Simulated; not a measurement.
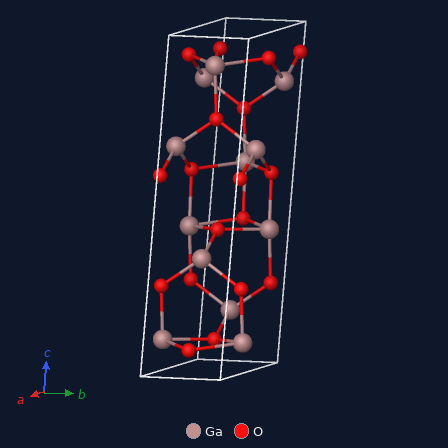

System: Ga₂O₃, space group C2/m (No. 12). The picture shows the cell.

Starting cell:
```yaml
crystal:
  lattice:
    - [1.40272, 0.00000, -5.70769]
    - [0.00000, 3.08351, 0.00000]
    - [11.05214, 0.00000, 5.73068]
  atoms:
    - { symbol: Ga, position: [0.29519, 0.00000, 0.83991] }
    - { symbol: Ga, position: [0.79519, 0.50000, 0.33991] }
    - { symbol: Ga, position: [0.70481, 0.00000, 0.66009] }
    - { symbol: Ga, position: [0.20481, 0.50000, 0.16009] }
    - { symbol: Ga, position: [0.34430, 0.00000, 0.40850] }
    - { symbol: Ga, position: [0.84430, 0.50000, 0.90850] }
    - { symbol: Ga, position: [0.65570, 0.00000, 0.09150] }
    - { symbol: Ga, position: [0.15570, 0.50000, 0.59150] }
    - { symbol: O, position: [0.05428, 0.00000, 0.91349] }
    - { symbol: O, position: [0.55428, 0.50000, 0.41349] }
    - { symbol: O, position: [0.94572, 0.00000, 0.58651] }
    - { symbol: O, position: [0.44572, 0.50000, 0.08651] }
    - { symbol: O, position: [0.60934, 0.00000, 0.92370] }
    - { symbol: O, position: [0.10934, 0.50000, 0.42370] }
    - { symbol: O, position: [0.39066, 0.00000, 0.57630] }
    - { symbol: O, position: [0.89066, 0.50000, 0.07630] }
    - { symbol: O, position: [0.23934, 0.00000, 0.24602] }
    - { symbol: O, position: [0.73934, 0.50000, 0.74602] }
    - { symbol: O, position: [0.76066, 0.00000, 0.25398] }
    - { symbol: O, position: [0.26066, 0.50000, 0.75398] }
```

Calculation: rigid slide of a crystal across a plane by tilting cell vector c, one fault a cell, unrelaxed, by plane-wave density functional theory with PAW datasets, free energies less that of the undisturbed cell; scalar-relativistic. Level: PBE, no spin polarisation.

wave cutoff 420 eV; k mesh 5×9×3; occupations Gaussian; smearing width 0.05 eV; k shift (0, 0, 0) (mesh steps); start relaxed; height of the cut 0 (fraction of cell vector c); slip vector (1, 0) (multiples of cell vectors a and b).

What does the calculation give for the fault energy and shear traction against slip? The slip takes the values 0.0, 0.1, 0.2, 0.3, 0.4, 0.5, 0.6, 0.8.

The highest fault energy among the points, a lower bound to the barrier to rigid slip along this vector, is 2520 mJ/m² at slip 0.3; a local minimum of 747 mJ/m² at slip 0.5 lies on this line, which needn't make it a metastable fault. The shear traction goes from 0.01 GPa at slip 0.0 to −15.05 GPa at 0.8, not monotonically, with a high of 22.43 GPa at 0.1 and a low of −19.81 GPa at 0.4.

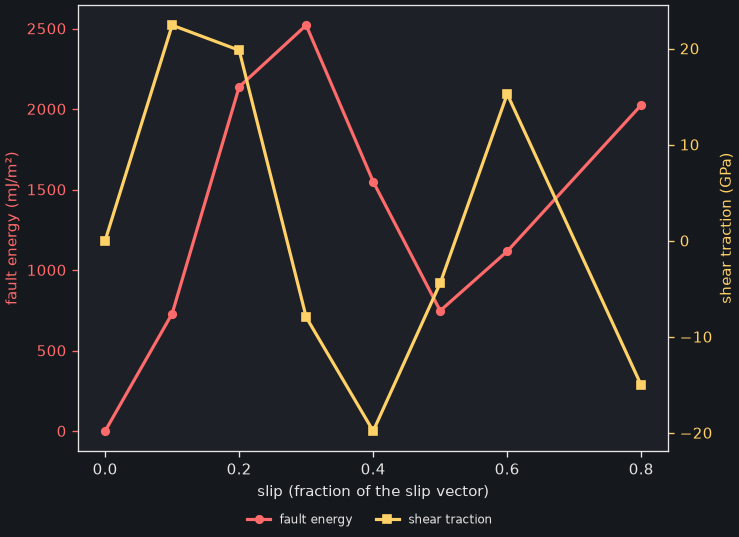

Note: odd k mesh can miss points on the zone edge.

Run times: 8 of the runs behind this (PBE single point; inputs of 20 atoms) needed 48 to 59 s of wall time each (median 53 s), on 2 threads of Intel Xeon at 2.5 GHz (Skylake/Cascade Lake). Launch command: `dft run input.yaml --threads 2 --pin off --max-ram 5120MiB --backend cpu --events-out ev --progress --plain --runs-dir out`. The hosts were shared with other jobs. The program was a development build.
